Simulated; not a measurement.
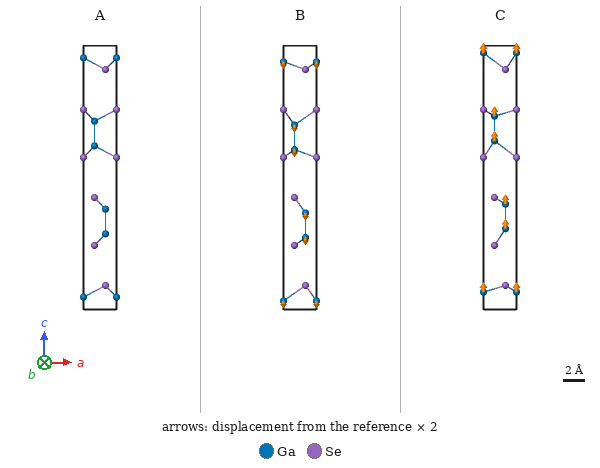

Energy scan for a crystal of GaSe (R3m), in which the whole Ga sublattice is shifted rigidly, towards the nearest copy of atom 2 (Ga) at 2.436 Å, all else fixed. A ball-and-stick model of the conventional cell (3 times the calculation's cell), seen along the b axis. Orange arrows: displacements from the reference. Lengths and directions refer to the drawn axes.

Method: DFT PBEsol, scalar-relativistic, plane waves, PAW. Set-up: plane-wave cutoff 420 eV; k-point mesh 9 × 9 × 9; occupations gaussian; smearing width 0.05 eV; no spin polarisation. Energies (free energies at the smearing named) are counted from the cell as listed in its source, which wasn't relaxed.

Rank the frames from lowest to highest energy.

Answer. Lowest first: A (the displacement 0.00 Å, 0 meV/cell), B (the displacement 0.375 Å, 986 meV/cell), C (the displacement −0.50 Å, 1661 meV/cell). Over the whole scan: the lowest computed point lies at the displacement 0.00 Å (0 meV/cell). At the ends of the scan the energy is 1661 meV/cell (−0.50 Å) and 986 meV/cell (0.375 Å). A fit over the points gives a curvature at zero of about 14 eV/Å² per cell. At the highest point the shortest interatomic distance is 2.27 Å, against 2.44 Å in the reference. The distortion keeps the space group R3m. The band gap on the mesh, 1.30 eV in the reference, closes at −0.50 Å.

Timing: 5 of the runs behind this (PBEsol single point; inputs of 4 atoms) needed 29 to 34 s of wall time each (median 31 s), on one thread (processor not recorded). Launch command: `dft run input.yaml --threads 1 --pin off --max-ram 1228MiB --backend cpu --events-out ev --progress --plain --runs-dir out`. The program was a development build.
